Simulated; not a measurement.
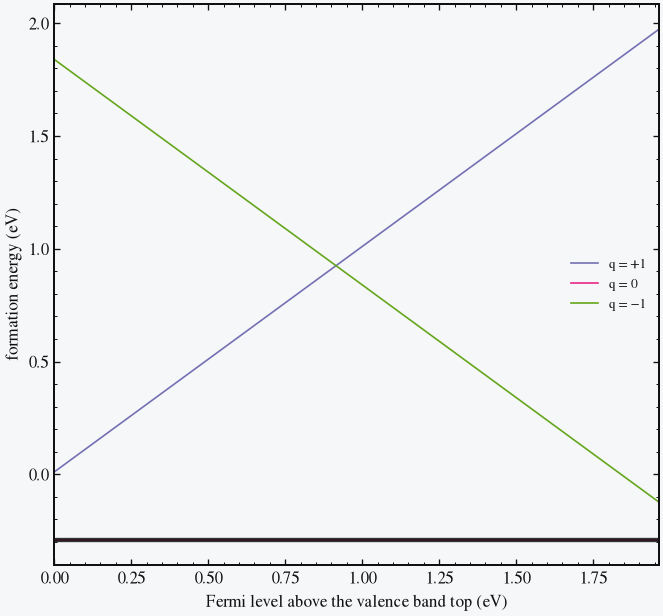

Caption: Formation energy of each charge state against the Fermi level for substitution (removed Al, added Sc) in AlP. The thick line follows the lowest charge state; the axis spans the host's computed gap.

Of the charges run, 0 is the lowest at every Fermi level in the gap, so no transition level between them lies inside it. Of the charges run, the lowest is 0 at the valence band top, 0 at mid-gap and 0 at the conduction band bottom, 1.96 eV higher. With the Fermi level at mid-gap the formation energy is −0.3 eV against the elements' standard states.

Computed with an electronic-structure code: charge states of a point defect in a periodic supercell, each relaxed, energies over the elements' standard states with the Fermi level at the host's valence band top, point-charge and potential alignment terms added, no band filling term, levels over that top; plane waves with PAW datasets; energies extrapolated to zero smearing. Level: PBE, allowed.

host atoms in supercell 36; wave cutoff 420 eV; k mesh 2×2×2; occupations Gaussian; smearing width 0.01 eV; k shift (0.5, 0.5, 0.5) (mesh steps); start displacement 0.05 Å; defect kind substitution; removed element Al; added element Sc; defect place (0.3333, 0.6667, 0) (fraction of the host cell vector); host gap 1.962 eV; static dielectric xx yy zz (10.22, 10.22, 10.99).

Structure:
```yaml
crystal:
  lattice:
    - [3.88760, 0.00000, 0.00000]
    - [-1.94380, 3.36680, 0.00000]
    - [0.00000, 0.00000, 6.38080]
  atoms:
    - { symbol: Al, position: [0.33333, 0.66667, 0.00000] }
    - { symbol: Al, position: [0.66667, 0.33333, 0.50000] }
    - { symbol: P, position: [0.33333, 0.66667, 0.37500] }
    - { symbol: P, position: [0.66667, 0.33333, 0.87500] }
```

Limits of the calculation: a crossing between the sampled k points may be missed; bands overlap; charged cell in a neutralising background; coarse k mesh; narrow smearing for a metal; random start near the defect, other minima possible; small supercell; starting moments lost.

Wall time of the runs with 36 atoms in the input: PBE single point, 12 s on 4 threads of AMD EPYC 7R43 (Zen 3); PBE relaxation (3 runs), 58 s to 3.1 min each on 4 threads of Arm Neoverse V2. Launch command: `dft run input.yaml --threads 4 --pin off --max-ram 10240MiB --backend cpu --events-out ev --progress --plain --runs-dir out`. Each time covers all that its run computed. The machines were shared with other jobs. The program was a development build.
